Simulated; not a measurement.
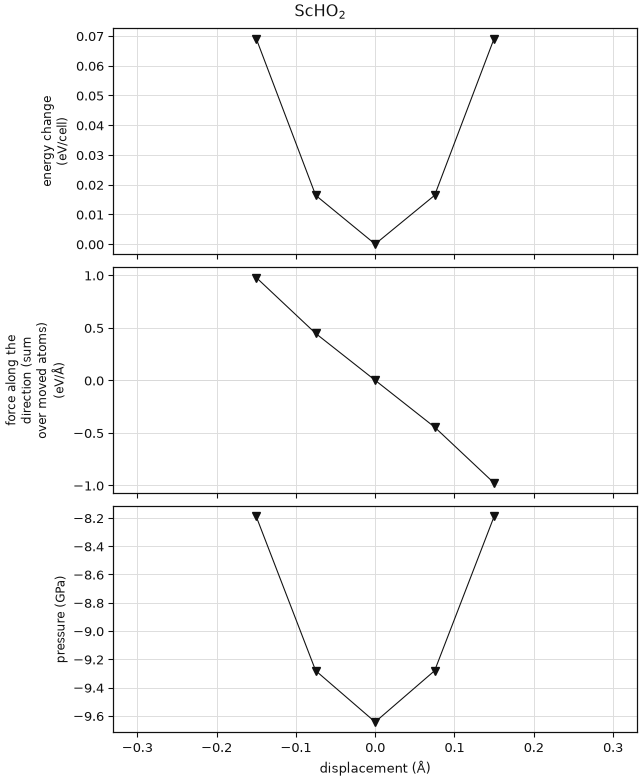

The plot gives the computed energy change, force along the direction (sum over moved atoms) and pressure against displacement for ScHO₂, space group R-3m (No. 166).

Starting cell:
```xyz
4
Lattice="1.6166 0.9333 4.5309 -1.6166 0.9333 4.5309 0.0000 -1.8667 4.5309" Properties=species:S:1:pos:R:3 pbc="T T T"
Sc    0.0000    0.0000    0.0000
H     0.0000    0.0000    6.7964
O     0.0000    0.0000    8.0157
O     0.0000    0.0000    5.5771
```

How it was computed, with an electronic-structure code: all atoms of one element of a crystal moved along a line, all else fixed, by plane-wave density functional theory with PAW datasets, free energies less that of the undisturbed cell, pressure positive in compression; scalar-relativistic. Level: LDA, no spin polarisation.

- wave cutoff: 420 eV
- k mesh: 9×9×9
- occupations: Gaussian
- smearing width: 0.05 eV
- k shift: (0, 0, 0) (mesh steps)
- start: as given
- moved element: O
- direction: (0.5774, 0.5774, 0.5774) (Cartesian unit vector)

The points at displacement −0.225, −0.075, 0.15 and 0.3 follow from computed ones by symmetry.

The points at displacement −0.3000 Å, −0.2250 Å, 0.2250 Å, 0.2625 Å and 0.3000 Å are left out of the plot. What values does the calculation give there?

```tsv
displacement (Å)	energy change (eV/cell)	force along the direction (sum over moved atoms) (eV/Å)	pressure (GPa)
-0.3000	0.3196	2.46	-3.826
-0.2250	0.1666	1.65	-6.369
0.2250	0.1666	-1.65	-6.369
0.2625	0.2355	-2.03	-5.186
0.3000	0.3196	-2.46	-3.826
```

Note: odd k mesh can miss points on the zone edge; reference crystal is not relaxed.

Time and hardware: 6 of the runs behind this (LDA single point; inputs of 4 atoms) took 2.3 to 15 s of wall time each (median 15 s), on one thread (processor not recorded). Launch command: `dft run input.yaml --threads 1 --pin off --max-ram 1228MiB --backend cpu --events-out ev --progress --plain --runs-dir out`. The program was a development build.
